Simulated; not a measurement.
**LiCd: densities and their changes**

Space group Fd-3m. The cell comes from a database of computed structures, not from a measurement.

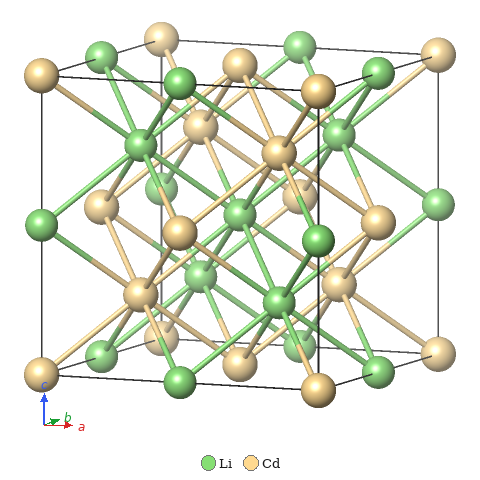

The conventional cell.

The calculation's input:

```
crystal:
  lattice:
    - [0.0, 3.3324203919, 3.3324203919]
    - [3.3324203919, 0.0, 3.3324203919]
    - [3.3324203919, 3.3324203919, 0.0]
  atoms:
    - { symbol: Li, position: [0.25, 0.25, 0.25] }
    - { symbol: Li, position: [0.0, 0.0, 0.0] }
    - { symbol: Cd, position: [0.75, 0.75, 0.75] }
    - { symbol: Cd, position: [0.5, 0.5, 0.5] }
basis:
  ecutwfc: 420
  fft_grid_basis: typed
kpoints:
  mp_grid: { grid: [10, 10, 10] }
hamiltonian:
  xc: pbe
  pseudopotentials: { kind: paw }
scf:
  occupations: { method: gaussian, width: 0.05 }
output:
  forces: true
  stress: true
  eigenvalues: true
  bader: true
  write_density: true
  volumetric_format: npy
  elf: true
```

Command:

```sh
dft run input.yaml --threads 1 --pin off --max-ram 2560MiB --backend cpu --events-out ev --progress --plain --runs-dir out
```

The picture shows the conventional cell (a = 6.66 Å, b = 6.66 Å, c = 6.66 Å, α = 90.00°, β = 90.00°, γ = 90.00°).

All numbers below come from DFT PBE, scalar-relativistic, plane waves, PAW.

Core electrons are frozen (PAW), so the maps are meaningful between the atoms, not at the nuclei.

## 1. Bonding charge

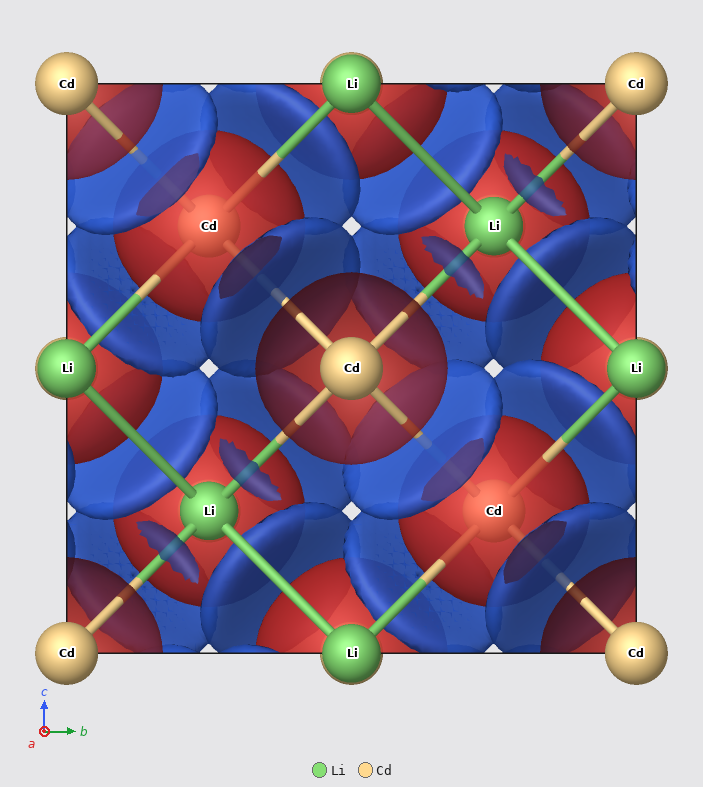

*Density of the crystal less the sum of free-atom densities: blue surfaces at +0.015 and red ones at −0.015 e/Å³, in the conventional cell seen along the a axis (the regions close to the nuclei are left out). Cores are masked to 0.8 Å (Li) and 0.9 Å (Cd).*

Where does charge go when the atoms form this crystal?

Li–Li (2.89 Å): Δρ is about zero at the midpoint. Cd–Li (2.89 Å): Δρ is +0.007 e/Å³ at the midpoint. Cd–Cd (2.89 Å): Δρ is +0.018 e/Å³ at the midpoint. Over the whole cell, outside the masked cores, the largest gain, 0.018 e/Å³, lies 1.4 Å from a cadmium nucleus, and the largest loss lies at the edge of the masked core of Cd. The rearranged charge, half the integral of |Δρ|, is about 0.11 e an atom. Bader charges: Li +0.83 and Cd −0.83 e. Among metals such charges hang on how the charge between the atoms is shared out.

## 2. Moving an atom

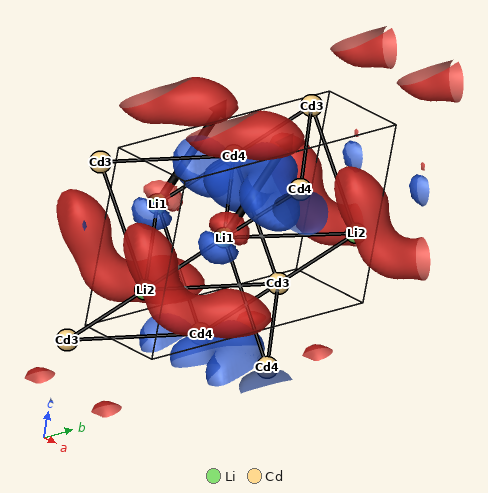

Li1 was moved by 0.05 Å along [−1 1 1] in the axes of the cell drawn (arrow, not to scale). Change of the density less the rigid motion of the neutral atom's own density: blue surfaces at +0.0008 and red ones at −0.0008 e/Å³, in the cell of the calculation (origin moved) seen slightly off an axis.

How do the electrons respond beyond following the atom?

About 0.01 e is rearranged in the cell. Outside the cores the largest gain, 0.001 e/Å³, lies 1.2 Å from a cadmium nucleus and 1.7 Å from a lithium one, and the largest loss lies there too, on other sides.

How much does the computed force on the atom change?

The force on it changes by 0.10 eV/Å along the move, against it: a stiffness of about 1.9 eV/Å² for this sublattice shift.

## 3. Change of volume

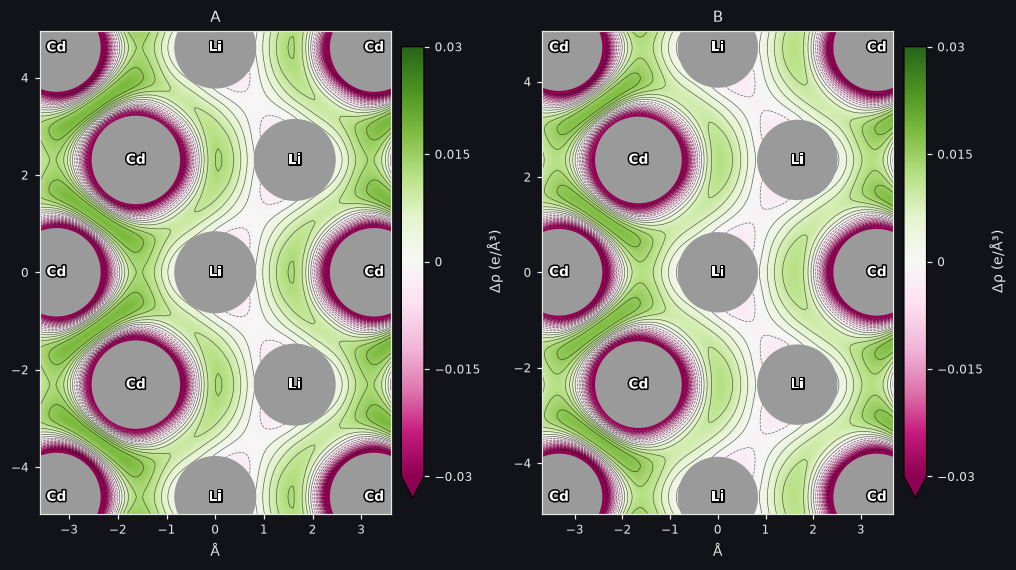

LiCd: deformation density on the (011) plane of the conventional cell at two volumes, with the same fractional coordinates and one colour scale. Grey discs cover the cores. Panel A has 94 % of the volume of panel B.

How do bonds, bonding charge and pressure respond to this change of volume?

From B to A, Cd–Li goes from 2.89 to 2.83 Å, and Δρ at its midpoint stays at +0.007 e/Å³.
- From B to A, Cd–Cd goes from 2.89 to 2.83 Å, and Δρ at its midpoint stays at +0.018 e/Å³.
- The pressure is 1.2 GPa in B and 4.1 GPa in A.
- The rearranged charge is 0.11 e an atom in B and 0.12 e in A.

## 4. Putting it together

The two pressures give a mean stiffness −ΔP/Δln V of about 47 GPa over this range, with the atoms held at their fractional positions.

Run times: 28 s (base cell), 57 s (moved atom) and 29 s (scaled cell), on 1 thread of Arm Neoverse V1, with other jobs on the host.
